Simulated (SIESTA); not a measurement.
## A series of single points on La$_{3}$AlN

System: La$_{3}$AlN (5 atoms in the cell).
Method: Kohn-Sham DFT of a periodic cell, PBEsol, PseudoDojo 0.4 standard, converted to PSML, no spin polarisation (SIESTA 5.4.2).

The 7 runs differ only in the geometry, by an even scaling of the cell at fixed fractional positions. The structure derives from a Materials Project entry.

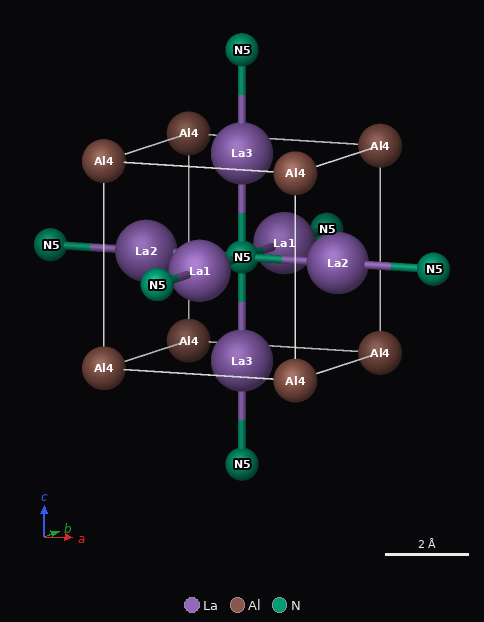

Figure 1. The structure of run 4 (ball-and-stick view of the cell of the calculation, seen slightly off an axis; bonded neighbours outside the cell are drawn too; atoms are numbered from 1 in the order of the input). An atom can appear more than once, as a periodic image.

### Input of run 4
```
SystemName                      La3AlN
SystemLabel                     La3AlN
NumberOfSpecies                 3
NumberOfAtoms                   5
%block ChemicalSpeciesLabel
  1  57 La
  2  13 Al
  3   7 N
%endblock ChemicalSpeciesLabel

LatticeConstant                 1.0 Ang
%block LatticeVectors
     5.0975180767     0.0000000000     0.0000000000
     0.0000000000     5.0975180767     0.0000000000
     0.0000000000     0.0000000000     5.0975180767
%endblock LatticeVectors
AtomicCoordinatesFormat         Fractional
%block AtomicCoordinatesAndAtomicSpecies
     0.5000000000     0.0000000000     0.5000000000  1  La
     0.0000000000     0.5000000000     0.5000000000  1  La
     0.5000000000     0.5000000000     0.0000000000  1  La
     0.0000000000     0.0000000000     0.0000000000  2  Al
     0.5000000000     0.5000000000     0.5000000000  3  N
%endblock AtomicCoordinatesAndAtomicSpecies

%block kgrid.MonkhorstPack
    5   0   0  0.0
    0   5   0  0.0
    0   0   5  0.0
%endblock kgrid.MonkhorstPack
XC.Functional                   GGA
XC.Authors                      PBEsol
PAO.BasisSize                   DZP
PAO.EnergyShift                 0.003 Ry
Mesh.Cutoff                     800 Ry
OccupationFunction              FD
ElectronicTemperature           0.05 eV
MaxSCFIterations                120
SCF.MustConverge                false
SCF.Mixer.Method                Pulay
SCF.Mixer.Weight                0.25
SCF.Mixer.History               8
SCF.DM.Tolerance                5.0e-05
SCF.H.Tolerance                 1.0e-03 eV
WriteForces                     true
Charge.Mulliken                 end
%block PAO.Basis
  La 5
  n=5 0 2
    4.181 0.000
  n=6 0 2
    9.500 0.000
  n=5 1 2
    4.927 0.000
  n=6 1 1
    9.500
  n=5 2 2
    8.463 0.000
%endblock PAO.Basis
```

Command:
```bash
siesta < La3AlN.fdf > La3AlN.out 2>&1
```

Lattice vectors (Å) and fractional positions of run 4:
```
   5.097518    0.000000    0.000000
   0.000000    5.097518    0.000000
   0.000000    0.000000    5.097518
La  0.500000  0.000000  0.500000
La  0.000000  0.500000  0.500000
La  0.500000  0.500000  0.000000
Al  0.000000  0.000000  0.000000
N   0.500000  0.500000  0.500000
```

Run 3 differs from it as follows:
```diff
-     5.0975180767     0.0000000000     0.0000000000
-     0.0000000000     5.0975180767     0.0000000000
-     0.0000000000     0.0000000000     5.0975180767
+     5.0633055151     0.0000000000     0.0000000000
+     0.0000000000     5.0633055151     0.0000000000
+     0.0000000000     0.0000000000     5.0633055151
```

### Results, with one run withheld

| run | volume per atom (Å³) | free energy per atom, from the lowest run given (meV) | pressure (GPa) |
| --- | --- | --- | --- |
| 1 | 24.902 | 41.74 | 6.74 |
| 2 | 25.432 | 22.64 | 4.85 |
| 3 | 25.962 | ? | ? |
| 4 | 26.491 | 2.43 | 1.43 |
| 5 | 27.021 | 0.00 | 0.06 |
| 6 | 27.551 | 2.16 | −1.34 |
| 7 | 28.081 | 8.61 | −2.50 |

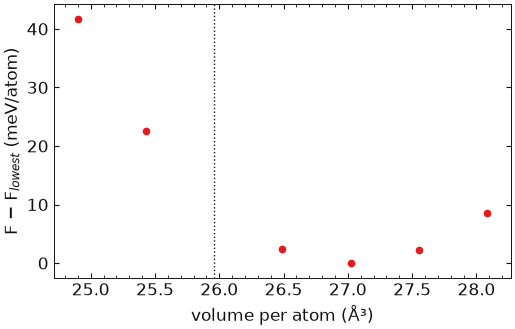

Figure 2. Free energy per atom of the runs given; the dotted line marks run 3.

What should run 3 give?

A cubic polynomial in V^(−2/3) (the Birch–Murnaghan form), fitted to the 6 runs given, misses them by at most 0.06 meV per atom. With x = V^(−2/3) − 0.11239 Å⁻², it reads F = 1.9447 + 2898.6 x + 1.0813e+06 x² − 7.27e+05 x³ (meV per atom). At run 3 it gives 9.75 meV per atom, and the run itself gives 9.66. The slope of the fit gives a pressure −dF/dV of 3.05 GPa there, and the run prints 3.02 GPa. The fit has its minimum at 27.022 Å³ per atom, where V d²F/dV² gives 70.5 GPa: the bulk modulus at this level, since symmetry fixes the shape and the positions.

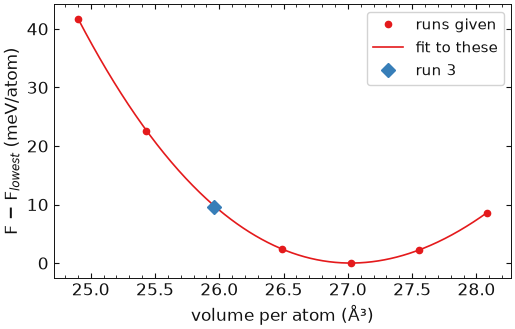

Figure 3. The fit and the withheld run.

### Some lines of the output (run 3)
```
[...]
outcell: Cell volume (Ang**3)        :    129.8083
stepf: Fermi-Dirac step function
siesta: Etot    =     -3203.351584
siesta: FreeEng =     -3203.376915
        iscf     Eharris(eV)        E_KS(eV)     FreeEng(eV)     dDmax    Ef(eV) dHmax(eV)
siesta: E_KS(eV) =            -3212.5085
siesta: E_KS - E_eggbox =     -3212.5085
siesta: Etot    =     -3212.508528
siesta: FreeEng =     -3212.531671
siesta:         Fermi =      -6.172642
siesta: Cell volume =        129.808281 Ang**3
    Orbital volume contribution        =           9.451088 eV
```

Notes: Points of doubt noted for this run: mulliken charges of long orbitals. The cell holds an odd number of electrons but the run has no spin polarisation. With a small basis of atomic orbitals these values can differ much from converged plane-wave results.

Timing: 7 timed runs behind this (PBEsol single point; inputs of 5 atoms) took 4.7 to 5.6 min of wall time each (median 5.5 min), on one thread of AMD EPYC 7R43 (Zen 3). The hosts were shared, so the times are rough.
